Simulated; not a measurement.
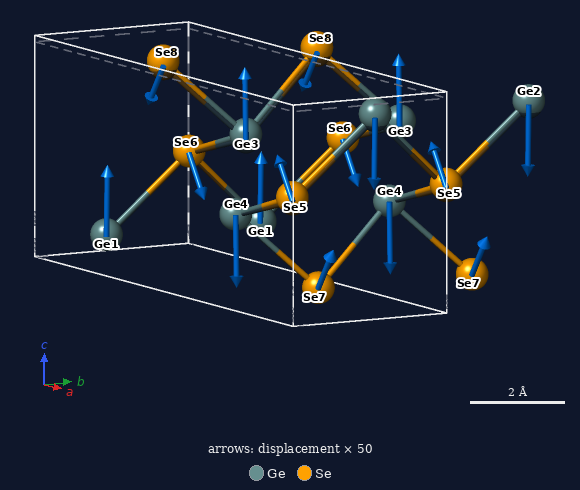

A crystal of GeSe (built on the database structure type) at its r2SCAN-relaxed geometry, drawn pale, and a changed version of it, drawn solid. The blue arrows show how the atoms are displaced (without the part that the change of the cell carries along), magnified 50 times. A ball-and-stick model of the cell of the calculation, repeated 1 × 2 × 1 with one cell outlined, seen from a free direction.

Level of theory: DFT, r2SCAN, plane waves, PAW. Settings: plane-wave cutoff 500 eV; k-point mesh 2 × 6 × 6; occupations fixed; no spin polarisation.

Describe the change and its computed effect.

The cell is strained by +3.0 % along c and none across it (volume +3.0 %). The atoms were relaxed with r2SCAN under that strain, and this is a single point on that geometry. Energy change: +2.0 meV per atom. The pressure goes from 0.0 to −0.6 GPa. The principal stresses (compression positive) are −0.2 GPa along a and −0.8 GPa across it. The forces stay under 0.01 eV/Å. The space group stays Pnma (No. 62).

Limits of the set-up: without a dispersion correction the spacing of layers or molecules that only dispersion holds together is unreliable.

Timing: of two timed runs behind this (r2SCAN single point; inputs of 8 atoms), the shorter needed 21 s of wall time and the longer 22 s, on 2 threads of AMD EPYC 7R13 (Zen 3). Launch command: `dft run input.yaml --threads 2 --pin off --max-ram 20275MiB --backend cpu --events-out ev --progress --plain --runs-dir out`. The hosts were shared with other jobs. The program was a development build.
